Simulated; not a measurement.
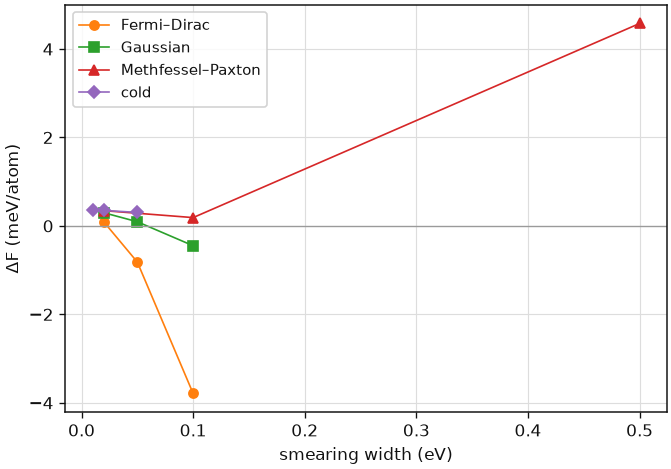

Free energy against smearing width for several smearing schemes.
Te$_{2}$Mo (P2_1/m, 6 atoms in the cell); DFT LDA, scalar-relativistic, plane waves, PAW; cutoff 420 eV, 6×10×1 k-mesh.
ΔF is counted from the tetrahedron result.

How far does each scheme shift the free energy at its largest width?

Answer. Fermi–Dirac smearing: −3.8 meV/atom at 0.1 eV. Gaussian smearing: within 1 meV/atom of zero at 0.1 eV. Methfessel–Paxton smearing: 4.6 meV/atom at 0.5 eV. Cold smearing: within 1 meV/atom of zero at 0.05 eV.

Cost: 13 timed runs behind this (LDA single point) took 32 to 82 s of wall time each (median 37 s), on one thread of Intel Xeon 6975P-C (Granite Rapids) or Intel Xeon Platinum 8259CL (Skylake/Cascade Lake). Shared hosts; development build.
